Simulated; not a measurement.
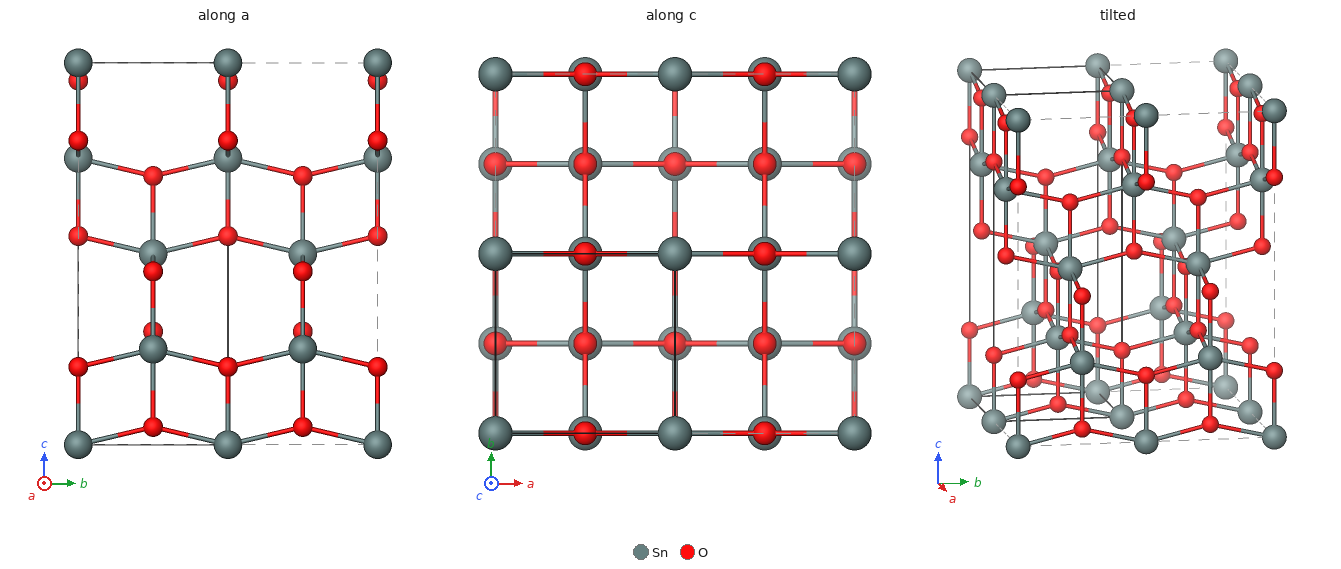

Ball-and-stick representation of a periodic structure, projected along the a axis, along the c axis and slightly off an axis. The conventional unit cell (solid box) is repeated to 2×2×1 cells. Cell: a = 3.999 Å, b = 3.999 Å, c = 10.204 Å, α = 90.00°, β = 90.00°, γ = 90.00°.

- Its composition is SnO2.
- Space group I4_1/amd (No. 141), lattice body-centred tetragonal.
- Its structure type: anatase.
- Cell content 4 Sn, 8 O; Z = 4.
- Around each Sn lie six O at about 2.1 Å. Each O atom is coordinated by three Sn at about 2.1 Å.
- The bonds build a three-dimensional framework.

The starting point was a structure listed in the Materials Project. Earlier steps of the study, as a rule a relaxation of our own, may have changed the cell and positions, so they can lie some per cent off the listed ones. A calculation with the program used it as input.

Time and hardware: a run of the r2SCAN phonon calculation behind this took 5.6 min (wall time) on 2 threads of Arm Neoverse V2, with a peak memory of 2 GiB. The host was shared with other jobs. The program was a development build.
